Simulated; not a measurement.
# Geometry relaxation of TaN (part 3 of 3)

TaN (4 atoms in the cell); DFT PBE, scalar-relativistic, plane waves, PAW, no spin polarisation; cutoff 420 eV, 6×6×4 k-mesh, Gaussian smearing of 0.1 eV. The structure derives from an entry of the Crystallography Open Database.

Geometry of the input (Å; fractional positions):
```
3.0500  0.0000  0.0000
-1.5250  2.6414  0.0000
0.0000  0.0000  4.9400
Ta 0.3333  0.6667  0.0000
Ta 0.6667  0.3333  0.5000
N  0.3333  0.6667  0.3850
N  0.6667  0.3333  0.8850
```

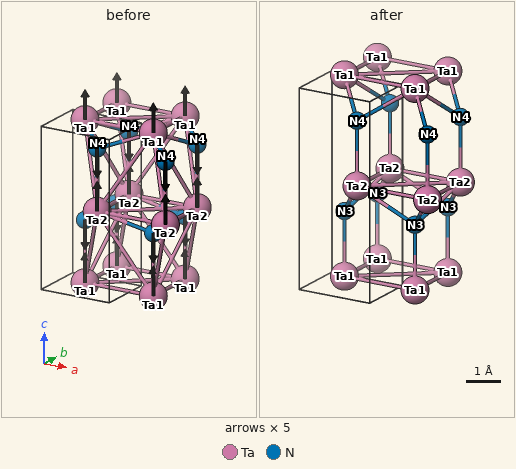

Fig. 1: Before (left) and after (right) the relaxation, at one scale (ball-and-stick view of the cell of the calculation, repeated 2 × 2 × 1, seen slightly off an axis). The black arrows give the displacements (without the part carried along by the change of the cell), magnified 5 times. The energy falls by 1404 meV per atom in 10 geometry steps. The largest force component goes from 2.2 to 0.011 eV/Å. The pressure goes from 137.73 to 0.02 GPa. The largest moves relative to the cell, 0.19 Å, are those of Ta1, Ta2, N3 and N4. By element the largest moves are N 0.19 Å, Ta 0.19 Å. Cell: a = b 3.050 → 3.151 Å (+3.3 %), c 4.940 → 6.103 Å (+23.5 %). Volume +31.9 %. Distances before and after: Ta1–Ta2 3.033 → 3.553 Å, Ta1–N4 1.850 → 2.114 Å, Ta1–Ta1 3.050 → 3.151 Å, Ta1–N3 1.902 → 1.976 Å. Among the angles that change: Ta2–N3–Ta2 111.0° → 96.4°, Ta1–N3–Ta2 107.9° → 120.6°. The space group stays P6_3mc (No. 186). The energy change given includes the shifts at the re-selections in mid-walk, which come without any move. A last SCF at the same geometry on a re-selected plane-wave basis shifts the energy by −0.4 meV per atom. (Atoms are counted from 1 in the order of the input.)

```
basis re-selected at this cell: Δ(F+E_penalty+E_count) = -1.561e-3 eV, ΔP = +0.010 GPa vs the last step (what re-selecting the basis moved, of the pressure what is left beyond the Pulay correction that the steps carried, after the strain that the cell walked since its last selection, with what the two solves' SCF thresholds leave and, on support functions, any second-order correction that the steps lacked; it is no measure of the basis error at this ecutwfc). This SCF's stress stands 1.16e-1 GPa from its target on what of the cell is left free (relax.cell.stress_tol is 5.00e-1 GPa) and its largest allowed force component is 1.07e-2 eV/Å (relax.f_tol is 5.00e-2 eV/Å): within both
SCF converged after 6 iterations
Free energy (F): -20635.555824 eV
Harris-Foulkes:  -20635.555824 eV  (|F-HF|=1.09e-11)
Internal energy: -20635.553798 eV  (E = F + TS)
E sigma→0 (E₀):  -20635.554811 eV
Entropy (-TS):   -0.002026 eV (-0.506 meV/atom)
Fermi energy:    16.344126 eV
--- Per-component energies (eV) ---
  E_band       = -246.833946
  E_kinetic    = 992.595378
  E_local      = -1655.453080  (includes V_loc(G=0)·N_el)
  E_nonlocal   = 120.529602
  E_hartree    = 560.168605
  E_xc         = -556.446956
  E_vxc        = -560.003321  (∫ρ·V_xc dr)
  E_paw        = -17048.177528  (= ΣΔE_a)
  E_vpaw       = -264.840249  (= ΣTr[D̂ρ^β])
  E_aug_tail   = 0.000504  (compensation charges beyond the density's cutoff)
  E_ewald      = -3048.770324
  E_smearing   = -0.002026  (= −TS)
  E_closure    = -0.000000  (closes the sum)
  Σ components = -20635.555824   (vs F -20635.555824, Δ=0.00e0)
--- Forces (eV/Å), atoms counted from 1 ---
  atom   1  Ta     0.00000000    -0.00000000    -0.01065982
  atom   2  Ta    -0.00000000     0.00000000    -0.01065982
  atom   3  N      0.00000000     0.00000000     0.01066138
  atom   4  N     -0.00000000    -0.00000000     0.01066138
  max |Σ_I F_I| component: 3.12e-6 eV/Å
--- Stress (GPa, compression-positive) ---
       -0.027803      -0.000000      -0.000000
       -0.000000      -0.027803       0.000000
       -0.000000       0.000000       0.116363
  P = ⅓ Tr σ = 0.0203 GPa (0.203 kbar)
--- Band table (eV; the first three rows and the last of 21) ---
  k-point 0: bands = ["-52.3788", "-52.3689", "-19.2721", "-18.9407", "-18.6907", "-18.6907", "-18.6627", "-18.6627", "-0.6398", "0.8807", "9.0237", "9.3697", "10.9689", "10.9689", "11.8277", "11.8277", "15.4383", "15.5901", "16.4502", "16.4502", "18.4817", "18.4817"]
  k-point 1: bands = ["-52.3774", "-52.3704", "-19.2251", "-18.9908", "-18.6866", "-18.6866", "-18.6669", "-18.6669", "-0.4237", "0.6531", "8.9418", "9.2029", "11.0721", "11.0721", "11.6737", "11.6737", "15.8425", "16.1059", "16.6745", "16.6745", "18.0009", "18.0009"]
  k-point 2: bands = ["-52.3739", "-52.3739", "-19.1095", "-19.1095", "-18.6768", "-18.6768", "-18.6768", "-18.6768", "0.1086", "0.1086", "8.9580", "8.9580", "11.3483", "11.3483", "11.3483", "11.3483", "16.4716", "16.4716", "17.2688", "17.2688", "17.2688", "17.2688"]
  k-point 20: bands = ["-52.3397", "-52.3397", "-19.1312", "-19.1312", "-19.0133", "-19.0133", "-18.9551", "-18.9551", "0.9433", "0.9433", "9.9118", "9.9118", "9.9156", "9.9156", "11.9068", "11.9068", "15.3491", "15.3491", "16.8103", "16.8103", "19.4499", "19.4499"]
--- Relaxed structure (11 steps of the walk, 11 accepted, 2 SCFs on fresh bases) ---
  F+E_penalty+E_count = -20635.55582385 eV   max|allowed force component| = 1.066e-2 eV/Å   (the final SCF, on the basis selected at the relaxed cell)
  cell:  # Å, volume = 52.4903 Å³
    - [3.15141434976686, 2.982722624423193e-11, 3.4409995775418605e-34]
    - [-1.5757071749092613, 2.729204884734006, -1.4721670347524316e-34]
    - [5.573289126291461e-34, 4.644407605242919e-35, 6.102911313127863]
  atoms:
    - { symbol: Ta, position: [0.3333333333333333, 0.6666666666666665, 0.030620991962251227] }
    - { symbol: Ta, position: [0.6666666666666665, 0.3333333333333332, 0.5306209919622512] }
    - { symbol: N, position: [0.3333333333333333, 0.6666666666666665, 0.3543790080377487] }
    - { symbol: N, position: [0.6666666666666665, 0.3333333333333332, 0.8543790080377487] }
```

**Trajectory as extended XYZ (Å, eV, eV/Å), 13 frames, from step=1 to step=13**
```
4
Lattice="3.0500 0.0000 0.0000 -1.5250 2.6414 0.0000 0.0000 0.0000 4.9400" Properties=species:S:1:pos:R:3:forces:R:3 step=1 energy=-20629.93902 pressure_GPa=137.73
Ta    0.0000    1.7609    0.0000    0.0000   0.0000   2.2199
Ta    1.5250    0.8805    2.4700    0.0000   0.0000   2.2199
N     0.0000    1.7609    1.9019    0.0000   0.0000  -2.2199
N     1.5250    0.8805    4.3719    0.0000   0.0000  -2.2199
4
Lattice="3.1976 0.0000 0.0000 -1.5988 2.7692 0.0000 0.0000 0.0000 5.1793" Properties=species:S:1:pos:R:3:forces:R:3 step=2 energy=-20633.49110 pressure_GPa=53.70
Ta    0.0000    1.8461    0.0156    0.0000   0.0000   1.3627
Ta    1.5988    0.9231    2.6052    0.0000   0.0000   1.3627
N     0.0000    1.8461    1.9785    0.0000   0.0000  -1.3627
N     1.5988    0.9231    4.5681    0.0000   0.0000  -1.3627
4
Lattice="3.2581 0.0000 0.0000 -1.6290 2.8216 0.0000 0.0000 0.0000 5.4198" Properties=species:S:1:pos:R:3:forces:R:3 step=3 energy=-20634.61237 pressure_GPa=20.14
Ta    0.0000    1.8810    0.0479    0.0000   0.0000   1.6620
Ta    1.6290    0.9405    2.7578    0.0000   0.0000   1.6620
N     0.0000    1.8810    2.0387    0.0000   0.0000  -1.6621
N     1.6290    0.9405    4.7486    0.0000   0.0000  -1.6621
4
Lattice="3.2630 0.0000 0.0000 -1.6315 2.8259 0.0000 0.0000 0.0000 5.6607" Properties=species:S:1:pos:R:3:forces:R:3 step=4 energy=-20635.09566 pressure_GPa=3.80
Ta    0.0000    1.8839    0.0975    0.0000   0.0000   0.5969
Ta    1.6315    0.9420    2.9278    0.0000   0.0000   0.5969
N     0.0000    1.8839    2.0819    0.0000   0.0000  -0.5969
N     1.6315    0.9420    4.9123    0.0000   0.0000  -0.5969
4
Lattice="3.2200 0.0000 0.0000 -1.6100 2.7886 0.0000 0.0000 0.0000 5.9029" Properties=species:S:1:pos:R:3:forces:R:3 step=5 energy=-20635.29129 pressure_GPa=-3.19
Ta    0.0000    1.8591    0.1450    0.0000   0.0000   0.3960
Ta    1.6100    0.9295    3.0965    0.0000   0.0000   0.3960
N     0.0000    1.8591    2.1276    0.0000   0.0000  -0.3961
N     1.6100    0.9295    5.0791    0.0000   0.0000  -0.3961
4
Lattice="3.1648 0.0000 0.0000 -1.5824 2.7408 0.0000 0.0000 0.0000 6.0955" Properties=species:S:1:pos:R:3:forces:R:3 step=6 energy=-20635.31997 pressure_GPa=-5.55
Ta    0.0000    1.8272    0.1860    0.0000   0.0000  -0.0427
Ta    1.5824    0.9136    3.2338    0.0000   0.0000  -0.0427
N     0.0000    1.8272    2.1608    0.0000   0.0000   0.0426
N     1.5824    0.9136    5.2085    0.0000   0.0000   0.0426
4
Lattice="3.1580 0.0000 0.0000 -1.5790 2.7349 0.0000 0.0000 0.0000 6.0034" Properties=species:S:1:pos:R:3:forces:R:3 step=7 energy=-20635.34203 pressure_GPa=0.90
Ta    0.0000    1.8233    0.1786    0.0000   0.0000  -0.1579
Ta    1.5790    0.9116    3.1803    0.0000   0.0000  -0.1579
N     0.0000    1.8233    2.1328    0.0000   0.0000   0.1582
N     1.5790    0.9116    5.1345    0.0000   0.0000   0.1582
4
Lattice="3.1599 0.0000 0.0000 -1.5799 2.7365 0.0000 0.0000 0.0000 6.0168" Properties=species:S:1:pos:R:3:forces:R:3 step=8 energy=-20635.34289 pressure_GPa=-0.24
Ta    0.0000    1.8244    0.1784    0.0000   0.0000  -0.0911
Ta    1.5799    0.9122    3.1868    0.0000   0.0000  -0.0911
N     0.0000    1.8244    2.1381    0.0000   0.0000   0.0910
N     1.5799    0.9122    5.1464    0.0000   0.0000   0.0910
4
Lattice="3.1564 0.0000 0.0000 -1.5782 2.7335 0.0000 0.0000 0.0000 6.0206" Properties=species:S:1:pos:R:3:forces:R:3 step=9 energy=-20635.34357 pressure_GPa=0.04
Ta    0.0000    1.8223    0.1772    0.0000   0.0000  -0.0074
Ta    1.5782    0.9112    3.1875    0.0000   0.0000  -0.0074
N     0.0000    1.8223    2.1407    0.0000   0.0000   0.0074
N     1.5782    0.9112    5.1510    0.0000   0.0000   0.0074
4
Lattice="3.1564 0.0000 0.0000 -1.5782 2.7335 0.0000 0.0000 0.0000 6.0206" Properties=species:S:1:pos:R:3:forces:R:3 step=10 energy=-20635.54138 pressure_GPa=3.64
Ta    0.0000    1.8223    0.1772    0.0000   0.0000  -0.0256
Ta    1.5782    0.9112    3.1875    0.0000   0.0000  -0.0256
N     0.0000    1.8223    2.1407    0.0000   0.0000   0.0256
N     1.5782    0.9112    5.1510    0.0000   0.0000   0.0256
4
Lattice="3.1544 0.0000 0.0000 -1.5772 2.7318 0.0000 0.0000 0.0000 6.0890" Properties=species:S:1:pos:R:3:forces:R:3 step=11 energy=-20635.55400 pressure_GPa=0.30
Ta    0.0000    1.8212    0.1849    0.0000   0.0000  -0.0062
Ta    1.5772    0.9106    3.2294    0.0000   0.0000  -0.0062
N     0.0000    1.8212    2.1593    0.0000   0.0000   0.0062
N     1.5772    0.9106    5.2038    0.0000   0.0000   0.0062
4
Lattice="3.1514 0.0000 0.0000 -1.5757 2.7292 0.0000 0.0000 0.0000 6.1029" Properties=species:S:1:pos:R:3:forces:R:3 step=12 energy=-20635.55426 pressure_GPa=0.01
Ta    0.0000    1.8195    0.1869    0.0000   0.0000  -0.0102
Ta    1.5757    0.9097    3.2383    0.0000   0.0000  -0.0102
N     0.0000    1.8195    2.1627    0.0000   0.0000   0.0102
N     1.5757    0.9097    5.2142    0.0000   0.0000   0.0102
4
Lattice="3.1514 0.0000 0.0000 -1.5757 2.7292 0.0000 0.0000 0.0000 6.1029" Properties=species:S:1:pos:R:3:forces:R:3 step=13 energy=-20635.55582 pressure_GPa=0.02
Ta    0.0000    1.8195    0.1869    0.0000   0.0000  -0.0107
Ta    1.5757    0.9097    3.2383    0.0000   0.0000  -0.0107
N     0.0000    1.8195    2.1627    0.0000   0.0000   0.0107
N     1.5757    0.9097    5.2142    0.0000   0.0000   0.0107
```

**Key numbers**

```tsv
quantity	value
outcome	converged
space group (tolerance 0.01 Å)	P6₃mc (186)
electrons treated	36
free energy	−20635.5558 eV
Fermi energy	16.344 eV
gap on the k-point mesh	none (metallic)
pressure	0.02 GPa
final volume	52.49 Å³
largest force (length of the vector) at the end	0.011 eV/Å
final cell	a = 3.151 Å, b = 3.151 Å, c = 6.103 Å, α = 90.00°, β = 90.00°, γ = 120.00°
hardware	1 thread of Intel Xeon @ 2.50GHz (Skylake/Cascade Lake), 192 GiB of memory available, shared host
wall time	42 s
peak memory	0.4 GiB
```

**Notes**

Spin–orbit coupling is left out, which matters for Ta.
